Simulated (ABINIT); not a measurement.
**Density-of-states run of Tb (part 1 of 2)**

Tb (1 atom in the cell), computed with Kohn-Sham DFT of a periodic cell, RPBE, DFT+U, JTH PAW PBE v2.0, spin-polarised (ABINIT 10.8.3).

The structure derives from an entry of the Crystallography Open Database.

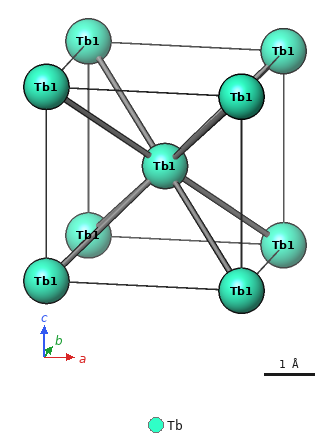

The structure as given in the input (ball-and-stick view of the cell 2 times as large as that of the calculation, set on its symmetry axes, seen slightly off an axis; atoms are numbered from 1 in the order of the input). Near neighbours in the crystal (not all of them lie inside the picture): Tb has 8 Tb at 3.48 Å.

Input file:
```
# Datasets: ground state, then fixed potential
ndtset 2

# Pseudopotentials
pp_dirpath "./"
pseudos "Tb.GGA_PBE-JTH.xml"

# Structure
structure "poscar:POSCAR"
natom 1

# Plane-wave basis
ecut 32.5
pawecutdg 54.5

# Exchange and correlation
ixc 15

# Bands and occupations
occopt 3
tsmear 0.00367493

# Spin
nsppol 2
spinat
     0.0000000000     0.0000000000     6.0000000000

# DFT+U
usepawu 1
lpawu 3
upawu 6.0 eV
jpawu 0.0 eV
dmatpuopt 1

# SCF cycle
nstep 100
diemac 1000.0

# Output
iomode 3
prtwf 0
prteig 0
prtebands 0
enunit 2
prtden1 1

# Dataset 1
kptopt1 1
ngkpt1 6 6 6
nshiftk1 1
shiftk1 0.0 0.0 0.0
nband1 18
tolvrs1 1.0e-9

# Dataset 2: density of states
iscf2 -3
getden2 1
nband2 20
nbdbuf2 2
tolwfr2 1.0e-10
kptopt2 1
ngkpt2 8 8 8
nshiftk2 1
shiftk2 0.0 0.0 0.0
prtdos2 2
dosdeltae2 0.02 eV
```

File POSCAR:
```
Tb
1.0
   -2.0100000000      2.0100000000      2.0100000000
    2.0100000000     -2.0100000000      2.0100000000
    2.0100000000      2.0100000000     -2.0100000000
Tb
1
Direct
    0.0000000000      0.0000000000      0.0000000000  Tb
```

Launched with:
```bash
abinit run.abi > log 2>&1
```

Log:
```
.Version 10.8.3 of ABINIT
 DATASET    1 : space group Im -3 m (#229); Bravais cI (body-center cubic)
================================================================================
 Values of the parameters that define the memory need for DATASET  1.
     intxc =       0    ionmov =       0      iscf =      17    lmnmax =      32
     lnmax =       8     mgfft =      36  mpssoang =       4    mqgrid =    3001
     natom =       1  nloc_mem =       2    nspden =       2   nspinor =       1
    nsppol =       2      nsym =      48    n1xccc =       1    ntypat =       1
    occopt =       3   xclevel =       2
       mpw =        1962          nfft =       46656          nkpt =          16
 PAW method is used; the additional fine FFT grid is defined by:
   mgfftf=        45    nfftf =     91125
================================================================================
================================================================================

 DATASET    2 : space group Im -3 m (#229); Bravais cI (body-center cubic)
================================================================================
 Values of the parameters that define the memory need for DATASET  2.
     intxc =       0    ionmov =       0      iscf =      -3    lmnmax =      32
     lnmax =       8     mgfft =      36  mpssoang =       4    mqgrid =    3001
     natom =       1  nloc_mem =       2    nspden =       2   nspinor =       1
    nsppol =       2      nsym =      48    n1xccc =       1    ntypat =       1
    occopt =       3   xclevel =       2
       mpw =        1956          nfft =       46656          nkpt =          29
 PAW method is used; the additional fine FFT grid is defined by:
   mgfftf=        45    nfftf =     91125
================================================================================
================================================================================

--------------------------------------------------------------------------------
------------- Echo of variables that govern the present computation ------------
--------------------------------------------------------------------------------
 -outvars: echo values of preprocessed input variables --------
            acell      1.0000000000E+00  1.0000000000E+00  1.0000000000E+00 Bohr
              amu      1.58925340E+02
           diemac      1.00000000E+03
        dmatpuopt           1
        dosdeltae1     0.00000000E+00 Hartree
        dosdeltae2     7.34986444E-04 Hartree
             ecut      3.25000000E+01 Hartree
           enunit           2
           getden1          0
           getden2          1
             iscf1         17
             iscf2         -3
              ixc          15
           jdtset        1    2
         kptrlatt1       6    0    0      0    6    0      0    0    6
         kptrlatt2       8    0    0      0    8    0      0    0    8
          kptrlen1     3.94736060E+01
          kptrlen2     5.26314747E+01
            lpawu           3
            natom           1
            nband1         18
            nband2         20
           nbdbuf1          0
           nbdbuf2          2
           ndtset           2
            ngfft          36      36      36
          ngfftdg          45      45      45
             nkpt1         16
             nkpt2         29
           nspden           2
           nsppol           2
            nstep         100
             nsym          48
           ntypat           1
           occopt           3
        pawecutdg      5.45000000E+01 Hartree
         pawxcdev           0
           prtdos1          0
           prtdos2          2
        prtebands           0
           prteig           0
            prtwf           0
            rprim     -3.7983495131E+00  3.7983495131E+00  3.7983495131E+00
                       3.7983495131E+00 -3.7983495131E+00  3.7983495131E+00
                       3.7983495131E+00  3.7983495131E+00 -3.7983495131E+00
          spgroup         229
           spinat      0.0000000000E+00  0.0000000000E+00  6.0000000000E+00
           tolvrs1     1.00000000E-09
           tolvrs2     0.00000000E+00
           tolwfr1     0.00000000E+00
           tolwfr2     1.00000000E-10
           tsmear      3.67493000E-03 Hartree
            typat      1
            upawu      2.20495933E-01 Hartree
          usepawu           1
           useylm           1
            znucl       65.00000

================================================================================

 chkinp: Checking input parameters for consistency, jdtset=   1.

 chkinp: Checking input parameters for consistency, jdtset=   2.

================================================================================
== DATASET  1 ==================================================================

--- !DatasetInfo
iteration_state: {dtset: 1, }
dimensions: {natom: 1, nkpt: 16, mband: 18, nsppol: 2, nspinor: 1, nspden: 2, mpw: 1962, }
cutoff_energies: {ecut:  32.5, pawecutdg:  54.5, }
electrons: {nelect:   1.90000000E+01, charge:   0.00000000E+00, occopt:   3.00000000E+00, tsmear:   3.67493000E-03, }
meta: {optdriver: 0, ionmov: 0, optcell: 0, iscf: 17, paral_kgb: 0, }
...

 Exchange-correlation functional for the present dataset will be:
  GGA: RPBE functional - ixc=15
  Hammer, L. B. Hansen, and J. K. Norskov, PRB 59, 7413 (1999)

 Real(R)+Recip(G) space primitive vectors, cartesian coordinates (Bohr,Bohr^-1):
 R(1)= -3.7983495  3.7983495  3.7983495  G(1)=  0.0000000  0.1316361  0.1316361
 R(2)=  3.7983495 -3.7983495  3.7983495  G(2)=  0.1316361  0.0000000  0.1316361
 R(3)=  3.7983495  3.7983495 -3.7983495  G(3)=  0.1316361  0.1316361  0.0000000
 Unit cell volume ucvol=  2.1920213E+02 bohr^3
 Angles (23,13,12)=  1.09471221E+02  1.09471221E+02  1.09471221E+02 degrees

 Coarse grid specifications (used for wave-functions):

 getcut: wavevector=  0.0000  0.0000  0.0000  ngfft=  36  36  36
         ecut(hartree)=     32.500   => boxcut(ratio)=   2.13226

 Fine grid specifications (used for densities):

 getcut: wavevector=  0.0000  0.0000  0.0000  ngfft=  45  45  45
         ecut(hartree)=     54.500   => boxcut(ratio)=   2.01353

--- Pseudopotential description ------------------------------------------------
- pspini: atom type   1  psp file is ./Tb.GGA_PBE-JTH.xml
 Pseudopotential format is: paw10
 basis_size (lnmax)=  8 (lmn_size= 32), orbitals=   0   0   1   1   2   2   3   3
 Spheres core radius: rc_sph= 2.50265922
 Shapefunction is SIN type: shapef(r)=[sin(pi*r/rshp)/(pi*r/rshp)]**2
 Radius for shape functions =  2.31081678
 Compensation charge density is not taken into account in XC energy/potential

   1.70004939E+03                                ecore*ucvol(ha*bohr**3)
--------------------------------------------------------------------------------

 ******************************************
 DFT+U Method used: FLL
 ******************************************

================================================================================

--- !BeginCycle
iteration_state: {dtset: 1, }
solver: {iscf: 17, nstep: 100, nline: 4, wfoptalg: 10, }
tolerances: {tolvrs: 1.00E-09, }
...

     iter   Etot(hartree)      deltaE(h)  residm     nres2   difmagsph maxmagsph
 ETOT  1  -144.67309684537    -1.447E+02 3.311E+01 2.048E+03 1.062E-01 1.062E-01
 ETOT  2  -146.26087543068    -1.588E+00 1.536E+00 2.698E+03 2.596E+00 2.702E+00
 ETOT  3  -131.44866336338     1.481E+01 6.605E-01 7.519E+02 3.000E-01 3.002E+00
 ETOT  4  -130.11254297274     1.336E+00 5.533E-02 2.786E+02 1.718E-01 3.174E+00
 ETOT  5  -130.78404891076    -6.715E-01 1.330E+00 6.494E+02 2.264E-01 3.400E+00
 ETOT  6  -130.06062938110     7.234E-01 2.993E+00 2.074E+02 2.637E-02 3.374E+00
 ETOT  7  -130.05972268505     9.067E-04 8.967E-02 1.597E+02 1.830E-01 3.557E+00
 ETOT  8  -130.05534132979     4.381E-03 2.803E-02 1.304E+02 1.326E-01 3.689E+00
 ETOT  9  -129.99143263974     6.391E-02 1.724E-01 2.964E+01 2.275E+00 5.964E+00
 ETOT 10  -129.99632264977    -4.890E-03 1.201E-01 4.948E+01 5.351E-01 6.499E+00
 ETOT 11  -130.13653987122    -1.402E-01 1.227E-01 1.320E+02 6.815E-02 6.431E+00
 ETOT 12  -129.94991075733     1.866E-01 8.777E-02 6.617E+01 3.916E-01 6.823E+00
 ETOT 13  -130.01700418714    -6.709E-02 1.743E-02 8.446E+01 9.858E-02 6.921E+00
 ETOT 14  -130.07552555393    -5.852E-02 2.276E-02 1.026E+02 1.490E-01 6.772E+00
 ETOT 15  -130.15336550701    -7.784E-02 1.064E-01 1.773E+02 8.762E-01 5.896E+00
 ETOT 16  -130.06261734204     9.075E-02 3.513E-02 1.758E+02 1.851E-01 5.711E+00
 ETOT 17  -129.74197863002     3.206E-01 3.131E+00 4.937E+01 3.182E-01 6.029E+00
 ETOT 18  -129.75261783344    -1.064E-02 1.085E-03 4.833E+01 3.958E-02 6.069E+00
 ETOT 19  -130.02158619009    -2.690E-01 1.211E-01 2.747E+01 4.348E-01 5.634E+00
 ETOT 20  -130.11032362510    -8.874E-02 9.202E-02 4.793E+00 5.428E-01 6.177E+00
 ETOT 21  -129.97116095580     1.392E-01 3.890E-01 1.567E+01 1.840E-03 6.179E+00
 ETOT 22  -130.13285468727    -1.617E-01 7.914E-03 2.278E+00 7.503E-02 6.254E+00
 ETOT 23  -130.14110933993    -8.255E-03 2.121E-03 5.042E-01 2.274E-02 6.276E+00
 ETOT 24  -130.14138601997    -2.767E-04 1.390E-04 4.120E-01 1.242E-03 6.275E+00
 ETOT 25  -130.14122443083     1.616E-04 8.751E-05 3.052E-01 2.931E-03 6.272E+00
 ETOT 26  -130.14078766031     4.368E-04 1.514E-03 1.174E-02 8.936E-03 6.263E+00
 ETOT 27  -130.14085474128    -6.708E-05 2.120E-04 4.190E-03 1.974E-03 6.261E+00
 ETOT 28  -130.14088449775    -2.976E-05 5.957E-05 1.798E-04 1.157E-04 6.261E+00
 ETOT 29  -130.14088749328    -2.996E-06 1.032E-05 4.590E-04 9.172E-05 6.261E+00
 ETOT 30  -130.14088742904     6.424E-08 2.939E-05 2.317E-05 5.285E-04 6.261E+00
 ETOT 31  -130.14088749238    -6.334E-08 1.128E-05 1.957E-06 7.899E-05 6.261E+00
 ETOT 32  -130.14088750965    -1.727E-08 3.320E-05 1.355E-07 6.140E-05 6.261E+00
 ETOT 33  -130.14088751202    -2.373E-09 1.091E-05 1.268E-08 1.806E-05 6.261E+00
 ETOT 34  -130.14088751245    -4.252E-10 3.394E-05 1.125E-09 3.563E-06 6.261E+00
 ETOT 35  -130.14088751248    -3.831E-11 1.090E-05 1.859E-10 2.810E-07 6.261E+00

 At SCF step   35       nres2   =  1.86E-10 < tolvrs=  1.00E-09 =>converged.

 Cartesian components of stress tensor (hartree/bohr^3)
  sigma(1 1)= -8.47839204E-05  sigma(3 2)=  0.00000000E+00
  sigma(2 2)= -8.47839204E-05  sigma(3 1)=  0.00000000E+00
  sigma(3 3)= -8.47839204E-05  sigma(2 1)=  0.00000000E+00

--- !ResultsGS
iteration_state: {dtset: 1, }
comment   : Summary of ground state results
lattice_vectors:
- [ -3.7983495,   3.7983495,   3.7983495, ]
- [  3.7983495,  -3.7983495,   3.7983495, ]
- [  3.7983495,   3.7983495,  -3.7983495, ]
lattice_lengths: [   6.57893,    6.57893,    6.57893, ]
lattice_angles: [109.471, 109.471, 109.471, ] # degrees, (23, 13, 12)
lattice_volume:   2.1920213E+02
convergence: {deltae: -3.831E-11, res2:  1.859E-10, residm:  1.090E-05, diffor: null, }
etotal    :  -1.30140888E+02
entropy   :   0.00000000E+00
fermie    :   8.80367177E-02
cartesian_stress_tensor: # hartree/bohr^3
- [ -8.47839204E-05,   0.00000000E+00,   0.00000000E+00, ]
- [  0.00000000E+00,  -8.47839204E-05,   0.00000000E+00, ]
- [  0.00000000E+00,   0.00000000E+00,  -8.47839204E-05, ]
pressure_GPa:   2.4944E+00
xred      :
- [  0.0000E+00,   0.0000E+00,   0.0000E+00, Tb]
cartesian_forces: # hartree/bohr
- [ -0.00000000E+00,  -0.00000000E+00,  -0.00000000E+00, ]
force_length_stats: {min:   0.00000000E+00, max:   0.00000000E+00, mean:   0.00000000E+00, }
...

 Integrated electronic and magnetization densities in atomic spheres:
 ------------------------------------------------------------------------------------------------------------
 Radius=ratsph(iatom), smearing ratsm=  0.0000. Diff(up-dn)=approximate z local magnetic moment.
    Atom    Radius    up_density   dn_density  Total(up+dn)  Diff(up-dn)
    1 Tb   2.50266    11.361636     5.100838     16.462474     6.260799
 ------------------------------------------------------------------------------------------------------------
  Sum:                11.361636     5.100838     16.462474     6.260799
 Total magnetization (from the atomic spheres):                6.260799
 Total magnetization (exact up - dn):                          6.680054

 ---------- DFT+U DATA ---------------------------------------------------

 ====== For Atom     1, occupations for correlated orbitals. lpawu =   3

 Atom   1. Occ. for lpawu and for spin  1 =   6.87073
 Atom   1. Occ. for lpawu and for spin  2 =   0.98140
 => On atom   1,  local Mag. for lpawu is       -5.889332

 == Occupation matrix for correlated orbitals:

 Occupation matrix for spin  1
     0.98178    0.00000   -0.00000    0.00000    0.00000    0.00000    0.00000
     0.00000    0.98003    0.00000    0.00000    0.00000    0.00000    0.00000
    -0.00000    0.00000    0.98178    0.00000    0.00000    0.00000    0.00000
     0.00000    0.00000    0.00000    0.98178    0.00000    0.00000    0.00000
     0.00000    0.00000    0.00000    0.00000    0.98178    0.00000    0.00000
     0.00000    0.00000    0.00000    0.00000    0.00000    0.98179    0.00000
     0.00000    0.00000    0.00000    0.00000    0.00000    0.00000    0.98178

 Occupation matrix for spin  2
     0.00112    0.00000    0.00000    0.00000    0.00000    0.00000    0.00000
     0.00000    0.97470    0.00000    0.00000    0.00000    0.00000    0.00000
     0.00000    0.00000    0.00112    0.00000    0.00000    0.00000    0.00000
     0.00000    0.00000    0.00000    0.00112    0.00000    0.00000    0.00000
     0.00000    0.00000    0.00000    0.00000    0.00112    0.00000   -0.00000
     0.00000    0.00000    0.00000    0.00000    0.00000    0.00111    0.00000
     0.00000    0.00000    0.00000    0.00000   -0.00000    0.00000    0.00112

================================================================================

 ----iterations are completed or convergence reached----
```

Run time: the ABINIT run behind this took 2.1 min on one thread of Intel Xeon Platinum 8488C (Sapphire Rapids). The host was shared with other jobs.
